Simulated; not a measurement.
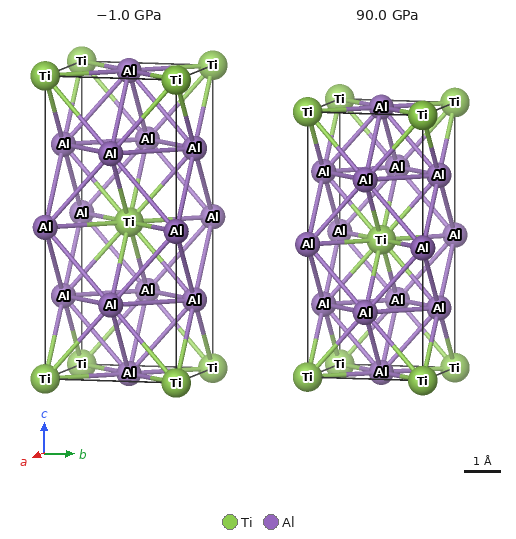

Crystalline TiAl₃ (set up in I4/mmm), relaxed (cell and atoms) at several target pressures. The picture shows the first and the last member. The picture is a ball-and-stick view of the conventional cell (2 times the calculation's cell), seen slightly off an axis. Lengths and directions refer to the drawn axes.

Computed with an electronic-structure code: DFT PBEsol, scalar-relativistic, plane waves, PAW. (plane-wave cutoff 420 eV; k-point mesh 16 × 16 × 16 at −1.0 to 50.0, 18 × 18 × 18 at 90.0 GPa; occupations gaussian; smearing width 0.1 eV; no spin polarisation; cell and atoms relaxed; force threshold 0.008 eV/Å)

```json
{"pressure (GPa)": "−1.0", "volume (Å³/atom)": "15.705", "a (Å)": "3.827", "c (Å)": "8.580"}
{"pressure (GPa)": "0.0", "volume (Å³/atom)": "15.567", "a (Å)": "3.816", "c (Å)": "8.554"}
{"pressure (GPa)": "1.0", "volume (Å³/atom)": "?", "a (Å)": "?", "c (Å)": "?"}
{"pressure (GPa)": "4.0", "volume (Å³/atom)": "15.052", "a (Å)": "3.775", "c (Å)": "8.452"}
{"pressure (GPa)": "12.0", "volume (Å³/atom)": "14.233", "a (Å)": "3.706", "c (Å)": "8.291"}
{"pressure (GPa)": "25.0", "volume (Å³/atom)": "13.235", "a (Å)": "3.619", "c (Å)": "8.086"}
{"pressure (GPa)": "50.0", "volume (Å³/atom)": "11.939", "a (Å)": "3.497", "c (Å)": "7.809"}
{"pressure (GPa)": "90.0", "volume (Å³/atom)": "10.625", "a (Å)": "3.364", "c (Å)": "7.512"}
```

Estimate the missing row from the others, and compare with the calculation.

Answer. Murnaghan's form V = V₀(1 + B′P/B₀)^(−1/B′), with V₀ = 15.567 Å³ from the row at zero pressure, fits the other rows with B₀ = 115 GPa and B′ = 3.40 (largest miss 0.019 Å³). At 1.0 GPa it gives 15.567 × (1 + 3.40 × 1.0/115)^(−1/3.40) = 15.434 Å³ per atom. The calculation gives 15.434 Å³/atom (a = 3.805 Å, c = 8.528 Å). The estimate is right to the digits shown. From the first member to the last: Al–Ti 2.874 → 2.521 Å, Al–Al 2.874 → 2.521 Å, Al–Al 2.706 → 2.379 Å.

The whole series:

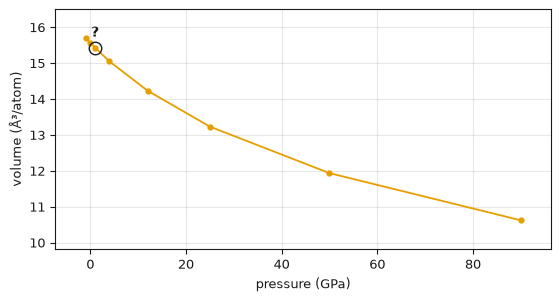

Whether another phase lies lower wasn't checked.

Run times: 8 of the runs behind this (inputs of 4 atoms) took 50 to 75 s of wall time each (median 57 s), on one thread of Intel Xeon Platinum 8488C (Sapphire Rapids). Among them: PBEsol cell relaxation, 50 s. Launch command of the longest: `dft run input.yaml --threads 1 --pin off --max-ram 2560MiB --backend cpu --events-out ev --progress --plain --runs-dir out`. The hosts were shared, so the times are rough. The program was a development build.
